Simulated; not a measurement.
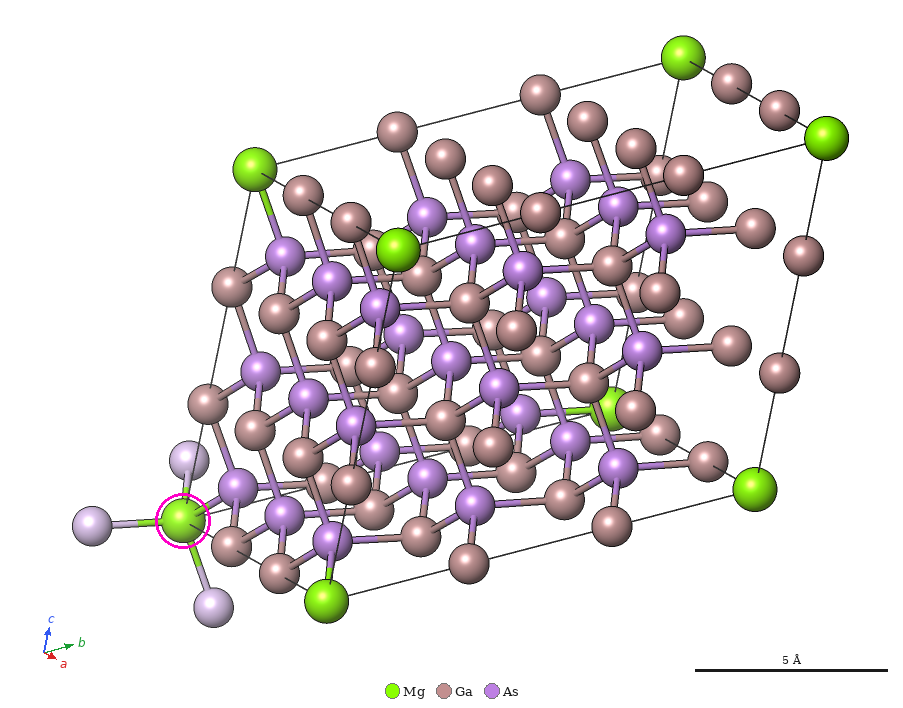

An orthographic ball-and-stick view of the structure, slightly off an axis. The edges of the simulation cell are marked. The neighbours of the ringed atom that lie outside the box are added in fainter colours.

The cell measures a = 11.993 Å, b = 11.993 Å, c = 11.993 Å, α = 60.00°, β = 60.00°, γ = 60.00°.

Connected in the drawing: As–Ga up to 3.09 Å, As–Mg up to 3.15 Å (cut-off distances).

The composition is MgGa26As27.

Give the crystal system and centring.

Face-centred cubic.

Identify the circled atom and its coordination.

It is the only magnesium atom in the cell, bonded to four As in a tetrahedral arrangement at about 2.5 Å.

What is the coordination of Ga?

Each Ga has four As in a tetrahedral arrangement at about 2.4 Å.

What kind of network do the bonds form?

The bonds build a three-dimensional framework.

Origin of the cell: a structure as deposited in the Crystallography Open Database, repeated into a supercell with a point defect put in. The atoms were relaxed in a fixed cell with DFT, PBE, plane-wave PAW, scalar-relativistic, frozen cores.

Cost: the run behind this (54 atoms in its input) took 2 min (wall time) on 4 threads of Intel Xeon 6975P-C (Granite Rapids), with a peak memory of 5.5 GiB. Launch command: `dft run input.yaml --threads 4 --pin off --max-ram 8192MiB --backend cpu --events-out ev --progress --plain --runs-dir out`. The host was shared, so the time is rough. The program was a development build.
